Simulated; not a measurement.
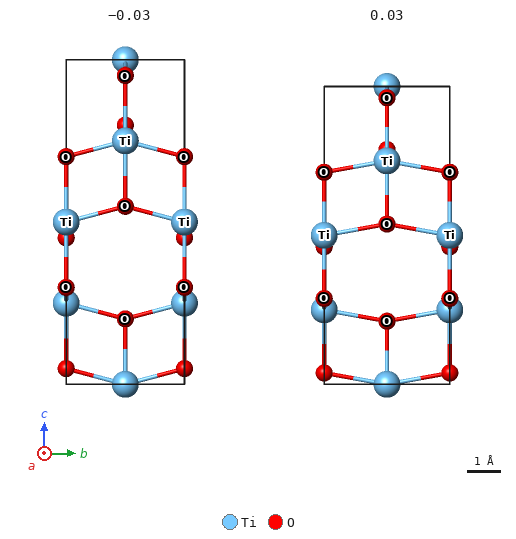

A crystal of TiO2 (set up in I4_1/amd), under biaxial strain in the a–b plane (c and atoms relaxed), with energies (extrapolated to zero smearing) counted from the relaxed crystal, which is the row at zero. The picture shows the first and the last member. Style: ball-and-stick. Shown: the cell of the calculation, along the a axis.

Computed with an electronic-structure code: DFT r2SCAN, scalar-relativistic, plane waves, PAW. Settings: plane-wave cutoff 500 eV; k-point mesh 6 × 6 × 4; occupations gaussian; smearing width 0.02 eV; no spin polarisation; force threshold 0.008 eV/Å.

```
strain  energy (meV/atom)  a (Å)   c (Å)  band gap (eV)
 −0.03              18.98  3.664  10.052           2.88
 −0.02                  ?      ?       ?              ?
 −0.01               2.14  3.740   9.731           2.64
   0.0               0.00  3.778   9.584           2.53
  0.01               2.14  3.815   9.451           2.43
  0.02               8.57  3.853   9.332           2.35
  0.03              19.28  3.891   9.226           2.28
```

Q: Fill in the missing row.

A: A parabola through three neighbouring rows (−0.03, −0.01, 0.0) gives, with Lagrange weights, (0.3333)(18.98) + (1.0000)(2.14) + (−0.3333)(0.00) = 8.47 meV/atom. The calculation gives 8.48 meV/atom (a = 3.702 Å, c = 9.887 Å). The estimate is 0.01 meV/atom too low. For the gap a parabola through the rows −0.03, −0.01, 0.0 gives 2.76 eV, and the calculation 2.76 eV (semilocal gaps, lower than measured ones as a rule). From the first member to the last: Ti–Ti 3.110 → 3.017 Å, O–Ti 1.896 → 1.977 Å, O–Ti 2.026 → 1.955 Å.

The whole series:

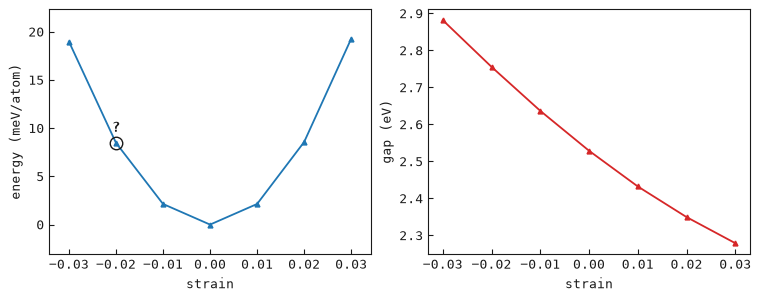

Whether another phase lies lower wasn't checked.

Wall times with 12 atoms in the input, where recorded: r2SCAN single point, 33 s on one thread of Arm Neoverse V2; r2SCAN cell relaxation (6 runs), 2.6 to 3.2 min each on one thread of AMD EPYC 7R43 (Zen 3). Launch command: `dft run input.yaml --threads 1 --pin off --max-ram 2560MiB --backend cpu --events-out ev --progress --plain --runs-dir out`. The times give a sense of scale, and aren't a controlled comparison. The hosts were shared, and the program was a development build.
